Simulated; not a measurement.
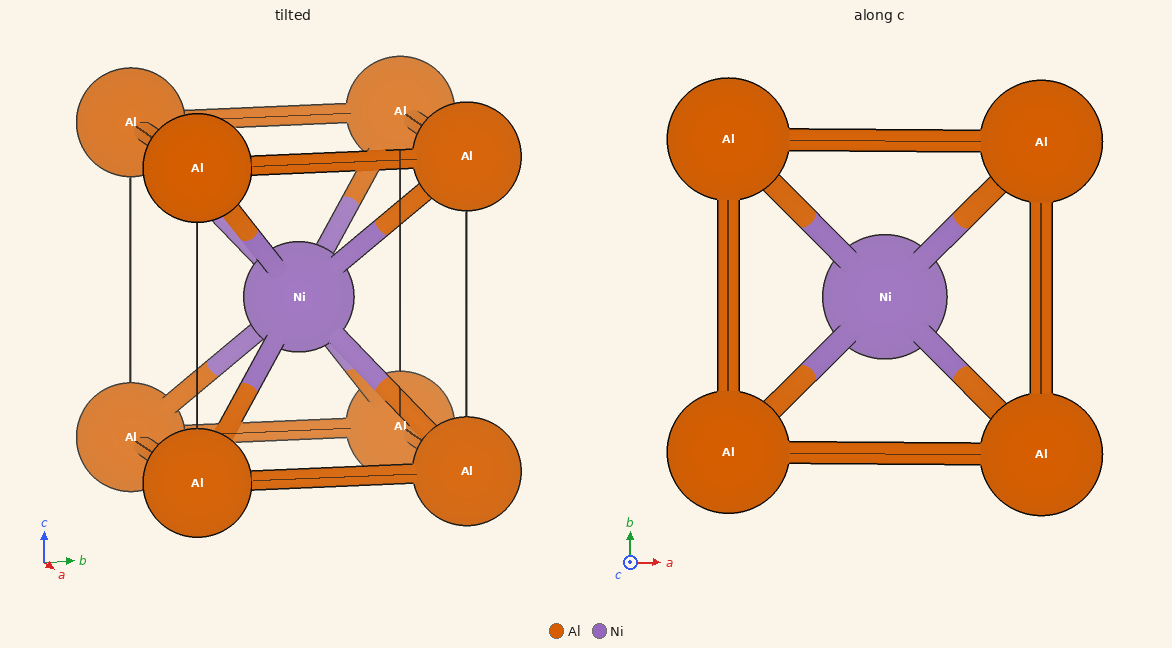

The figure gives a ball-and-stick picture of the atoms, viewed slightly off an axis and along the c axis. The frame is the simulation cell; atoms at its boundary are shown with their periodic copies.

Input used:
```yaml
crystal:
  lattice:
    - [1.89992012, -1.914126347, 0.0]
    - [1.89992012, 1.914126347, 0.0]
    - [0.0, 0.0, 3.0994300413]
  atoms:
    - { symbol: Al, position: [0.0, 0.0, 0.0] }
    - { symbol: Ni, position: [0.5, 0.5, 0.5] }
basis:
  ecutwfc: 500
kpoints:
  mp_grid: { grid: [18, 18, 16] }
hamiltonian:
  xc: r2scan
scf:
  occupations: { method: gaussian, width: 0.15 }
output:
  forces: true
  stress: true
  eigenvalues: true
```
Run as:
```sh
dft run input.yaml --threads 1 --pin off --max-ram 2560MiB --backend cpu --events-out ev --progress --plain --runs-dir out
```

Level of theory and settings: unnamed code, DFT r2SCAN, scalar-relativistic, plane waves, PAW, plane-wave cutoff 500 eV, k-points on an 18×18×16 grid, Gaussian smearing of 0.15 eV, no spin polarisation (a spin-restricted run, not always the ground state).

**What does the calculation say: metal or gapped?**

No gap: in this calculation bands cross the Fermi level.

**How far is the cell from zero pressure?**

The computed pressure is 8.7 GPa (compressed: it would expand). The stress isn't hydrostatic: its largest component is 12.4 GPa in size.

Its origin is a structure listed in the Materials Project. The cell was then strained or its atoms displaced on purpose. It was run through an electronic-structure code as a DFT input.

At this level of theory the cell isn't at rest (compressed, at 9 GPa), so its distances can differ from those at equilibrium, the more so the softer the solid.

Time and hardware: the r2SCAN single point behind this (2 atoms in its input) took 87 s of wall time on one thread of Intel Xeon at 2.5 GHz (Skylake/Cascade Lake), with a peak memory of 0.63 GiB. The host was shared with other jobs. The program was a development build.
